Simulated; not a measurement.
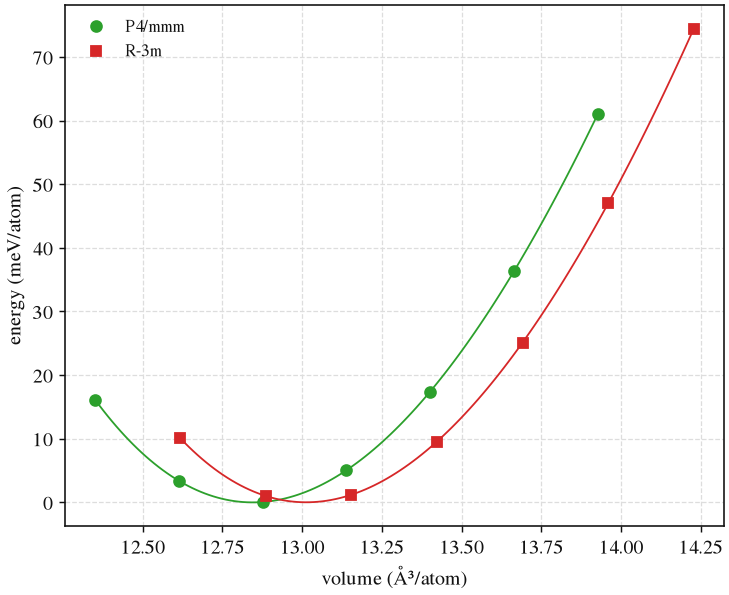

Plotted: energy against volume, with one curve for each structure, for NiPt. Each energy curve has its own zero, so the curves don't rank the structures.

Method: all-electron LAPW DFT, collinear spins; energies at scaled volumes of the given cell, shape and fractions fixed, counted from the fit's minimum, third-order Birch-Murnaghan fit. Level: PBEsol, collinear spin.

```tsv
setting	value
occupations	Fermi–Dirac
smearing width	0.05 eV
potentials	all electron LAPW, scalar relativistic
```

Settings that differ: P4/mmm: k mesh 10×10×8; R-3m: k mesh 11×11×11.

**Order the curves by fitted equilibrium volume, smallest first.**

P4/mmm 12.845, R-3m 13.013 Å³/atom.

Caveats: spin-orbit coupling left out, heavy elements; the atomic fractions, and in a volume scan the shape, are frozen while scaling, which makes layered, chain and framework solids too stiff.

Run times: of two timed runs behind this (PBEsol equation of state; inputs of 2 atoms), the shorter took 8 min of wall time and the longer 9.8 min, on 2 threads of Arm Neoverse V1. The hosts were shared, so the times are rough. The program was a development build.
